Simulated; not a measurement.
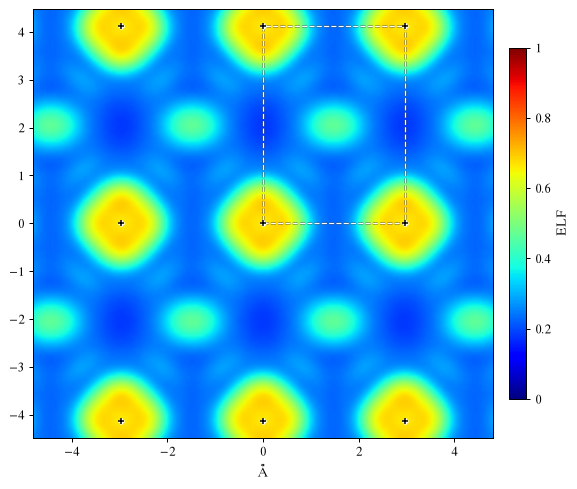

The ELF on a plane through atoms (crosses mark nuclei in the plane).

Theory: DFT PBEsol, scalar-relativistic, plane waves, PAW.

Candidates:
A. Pt, a = 2.97 Å, b = 2.97 Å, c = 4.13 Å, α = 90.00°, β = 90.00°, γ = 120.00°. Space group P6₃/mmc; a cell that goes back to a database of computed crystals (as listed there, or changed since), not necessarily the ambient phase; computed pressure about −5 GPa in this cell.
B. InP, a = 4.10 Å, b = 4.10 Å, c = 5.54 Å, α = 90.00°, β = 90.00°, γ = 90.00°. Space group I4/mmm; changed on purpose from its base cell (strain +0.015 along x and y, -0.030 along z, atoms carried along); computed pressure about −8 GPa in this cell.

Which candidate gave the map?

Answer. Candidate A: Pt on the (100) plane of the conventional cell, which holds Pt. Pt–Pt (2.97 Å): the ELF is about 0.25 at the midpoint: no localised pair shows between them.

Time and hardware: of two timed runs behind this (PBEsol single point; inputs of 2 atoms), the shorter took 28 s of wall time and the longer 38 s, on one thread of Intel Xeon at 2.5 GHz (Skylake/Cascade Lake). The hosts were shared with other jobs. The program was a development build.
